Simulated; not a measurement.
A series of calculations on SnAs

Part 1: Relaxation

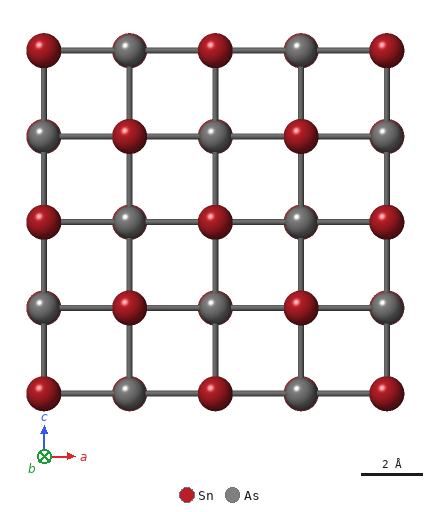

This is the input geometry for a relaxation of crystalline SnAs (set up in Fm-3m). The picture is a ball-and-stick view of the conventional cell (4 times the calculation's cell), repeated 2 × 1 × 2 with one cell outlined, seen along the b axis. Lengths and directions refer to the drawn axes.

All numbers below come from an electronic-structure code, DFT PBE, scalar-relativistic, plane waves, PAW.

Input
```yaml
crystal:
  lattice:
    - [0.0, 2.8405, 2.8405]
    - [2.8405, 0.0, 2.8405]
    - [2.8405, 2.8405, 0.0]
  atoms:
    - { symbol: Sn, position: [0.0, 0.0, 0.0] }
    - { symbol: As, position: [0.5, 0.5, 0.5] }
basis:
  ecutwfc: 420
kpoints:
  mp_grid: { grid: [12, 12, 12] }
hamiltonian:
  xc: pbe
scf:
  occupations: { method: gaussian, width: 0.1 }
output:
  forces: true
  stress: true
  eigenvalues: true
relax:
  adjacent_minimum: "off"
  f_tol: 0.005
  max_steps: 80
  cell: { stress_tol: 0.05 }
```

What does the optimiser find from here?

Answer. The atoms keep their places relative to the cell (all moves are under 0.005 Å). The drawn cell changes as follows: a = b = c 5.681 → 5.802 Å (+2.1 %); the volume changes by +6.6 %. Among the contacts that change: Sn1–As2 2.841 → 2.901 Å. The space group stays Fm-3m (No. 225). The energy falls by 21.1 meV per atom in 3 accepted moves (4 points after the start). All forces vanish by symmetry, so only the cell relaxes. The pressure goes from 4.74 to 0.05 GPa. At 1 point the geometry stayed and the basis and grid were re-selected for the new cell (energy shift of 0.4 meV per atom at most each time). The run took roughly 15 core-seconds on a shared host.

Step by step:

| step | E − E(0), meV/atom | pressure, GPa | volume, Å³/atom | note |
| --- | --- | --- | --- | --- |
| 0 | 0.00 | 4.74 | 22.918 |  |
| 1 | -5.15 | -3.19 | 25.890 |  |
| 2 | -20.44 | -0.43 | 24.607 |  |
| 3 | -20.71 | 0.05 | 24.420 |  |
| 4 | -21.07 | 0.05 | 24.420 | same geometry, new basis |

The end point in the same view:

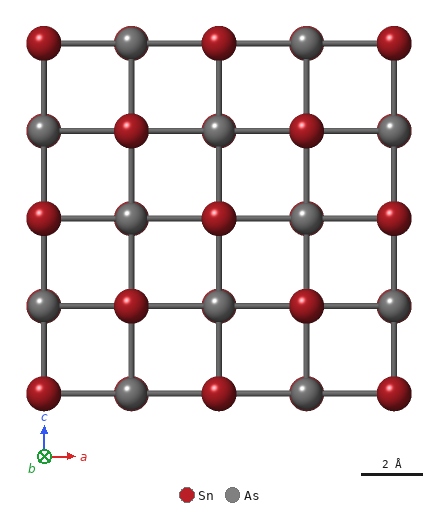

Part 2: Relaxation

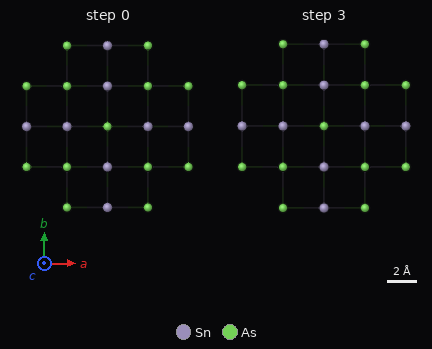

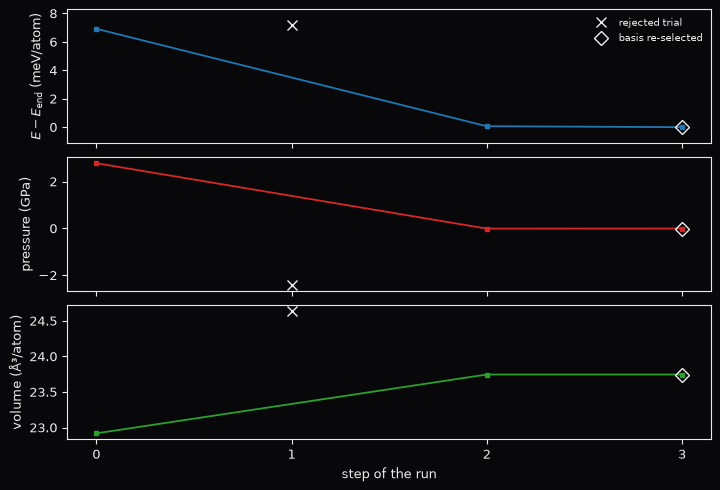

First and last geometry of a relaxation of crystalline SnAs (set up in Fm-3m), with the history of the run. Style: ball-and-stick. Shown: the conventional cell (4 times the calculation's cell), along the c axis. Lengths and directions refer to the drawn axes.

Level of theory: DFT r2SCAN, scalar-relativistic, plane waves, PAW.

Input
```yaml
crystal:
  lattice:
    - [0.0, 2.8405, 2.8405]
    - [2.8405, 0.0, 2.8405]
    - [2.8405, 2.8405, 0.0]
  atoms:
    - { symbol: Sn, position: [0.0, 0.0, 0.0] }
    - { symbol: As, position: [0.5, 0.5, 0.5] }
basis:
  ecutwfc: 500
kpoints:
  mp_grid: { grid: [12, 12, 12] }
hamiltonian:
  xc: r2scan
scf:
  occupations: { method: gaussian, width: 0.1 }
output:
  forces: true
  stress: true
  eigenvalues: true
relax:
  adjacent_minimum: "off"
  f_tol: 0.005
  max_steps: 80
  cell: { stress_tol: 0.05 }
```

> What do the curves and the structures tell?

It converged. The energy falls by 6.9 meV per atom in 1 accepted move (3 points after the start). All forces vanish by symmetry, so only the cell relaxes. Pressure: 2.78 GPa at the start and −0.01 GPa at the end. The line search rejected the trial step at point 1 of the run, counted from 0. At 1 point the geometry stayed and the basis and grid were re-selected for the new cell (energy shift of 0.1 meV per atom at most each time). The atoms keep their places relative to the cell (all moves are under 0.005 Å). The drawn cell changes as follows: a = b = c 5.681 → 5.749 Å (+1.2 %); the volume changes by +3.6 %. Near-neighbour distances that change, for instance: Sn1–As2 2.841 → 2.874 Å. The space group stays Fm-3m (No. 225).

```tsv
step	E − E(0), meV/atom	pressure, GPa	volume, Å³/atom	note
0	0.00	2.78	22.918	
1	0.24	-2.43	24.636	rejected
2	-6.85	-0.01	23.745	
3	-6.92	-0.01	23.745	same geometry, new basis
```

Part 3: A change

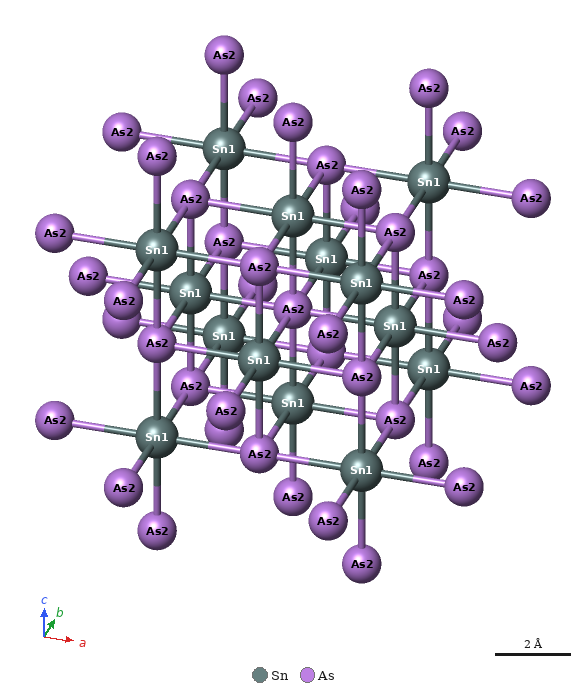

Reference structure: crystalline SnAs (set up in Fm-3m). Style: ball-and-stick. Shown: the conventional cell (4 times the calculation's cell), from a free direction. Lengths and directions refer to the drawn axes.

Level of theory: DFT PBE, scalar-relativistic, plane waves, PAW. (plane-wave cutoff 420 eV; occupations gaussian; smearing width 0.1 eV; no spin polarisation) The k-mesh is chosen for each cell (12×12×12, 14×14×14).

Change: The crystal is put under a hydrostatic pressure of 25 GPa. Cell and atoms are relaxed at that pressure.

Input
```yaml
crystal:
  lattice:
    - [0.0, 2.6996937306, 2.6996937306]
    - [2.6996937306, 0.0, 2.6996937306]
    - [2.6996937306, 2.6996937306, 0.0]
  atoms:
    - { symbol: Sn, position: [0.0, 0.0, 0.0] }
    - { symbol: As, position: [0.5, 0.5, 0.5] }
basis:
  ecutwfc: 420
kpoints:
  mp_grid: { grid: [14, 14, 14] }
hamiltonian:
  xc: pbe
scf:
  occupations: { method: gaussian, width: 0.1 }
output:
  forces: true
  stress: true
  eigenvalues: true
relax:
  adjacent_minimum: "off"
  f_tol: 0.008
  max_steps: 50
  cell: { stress_tol: 0.08, p_target: 25.0 }
```

### Predict the response.

Cell: a = b = c 5.802 → 5.378 Å (−7.3 %). Volume −20.4 %. No atom moves by more than 0.005 Å relative to the cell. Near-neighbour distances before and after: As–Sn 2.901 → 2.689 Å. The space group stays Fm-3m (No. 225). Energy change: +314 meV per atom. (The two runs use different k-meshes.) Pressure: 0.0 GPa before, 24.9 GPa after.

The changed structure in the same view:

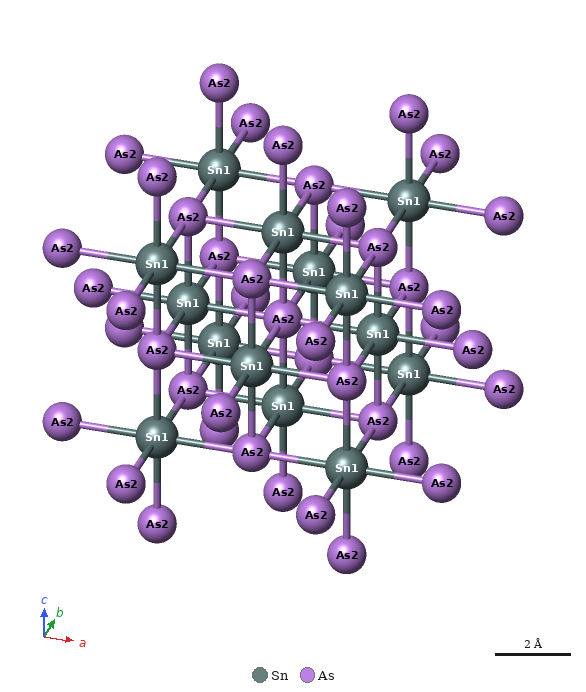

Part 4: Series

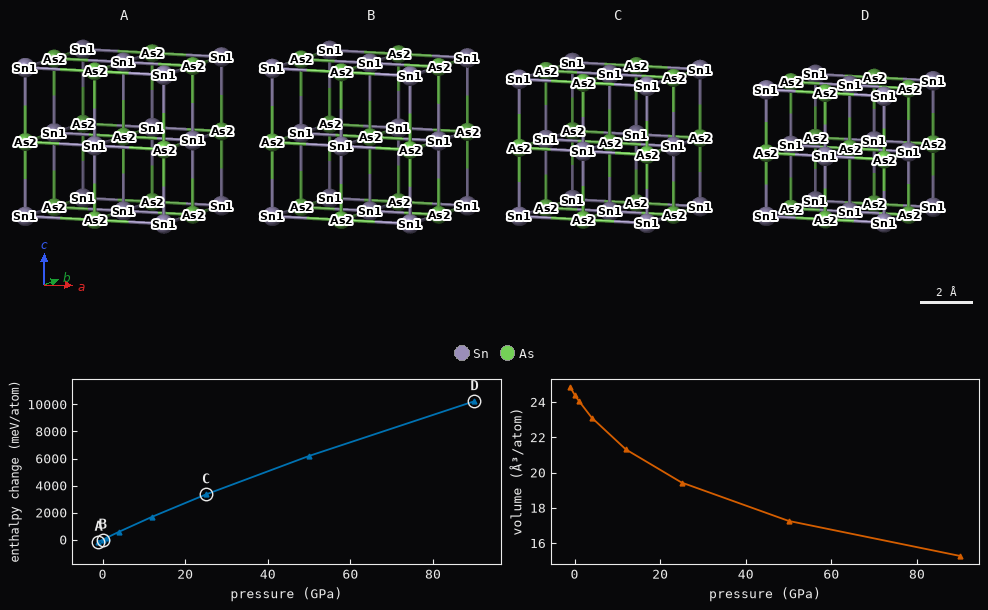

Members of a series of calculations on crystalline SnAs (set up in Fm-3m), marked on the first curve. A ball-and-stick model of the conventional cell (4 times the calculation's cell), seen slightly off an axis. Lengths and directions refer to the drawn axes.

The calculation used DFT PBE, scalar-relativistic, plane waves, PAW. Settings: plane-wave cutoff 420 eV; occupations gaussian; smearing width 0.1 eV; no spin polarisation. The k-mesh is chosen for each cell (12×12×12, 14×14×14).

Q: How does the crystal respond to pressure?

A: The structure is relaxed at several pressures. A (pressure −1.0 GPa): enthalpy change −154 meV/atom, volume 24.85 Å³ per atom. B (pressure 0.0 GPa): enthalpy change 0.0 meV/atom, volume 24.42 Å³ per atom. C (pressure 25.0 GPa): enthalpy change 3348 meV/atom, volume 19.44 Å³ per atom. D (pressure 90.0 GPa): enthalpy change 10236 meV/atom, volume 15.28 Å³ per atom. The rest compares A with D. Cell: a = b = c 5.836 → 4.963 Å (−15.0 %). Volume −38.5 %. Some distances before and after: As–Sn 2.918 → 2.482 Å.
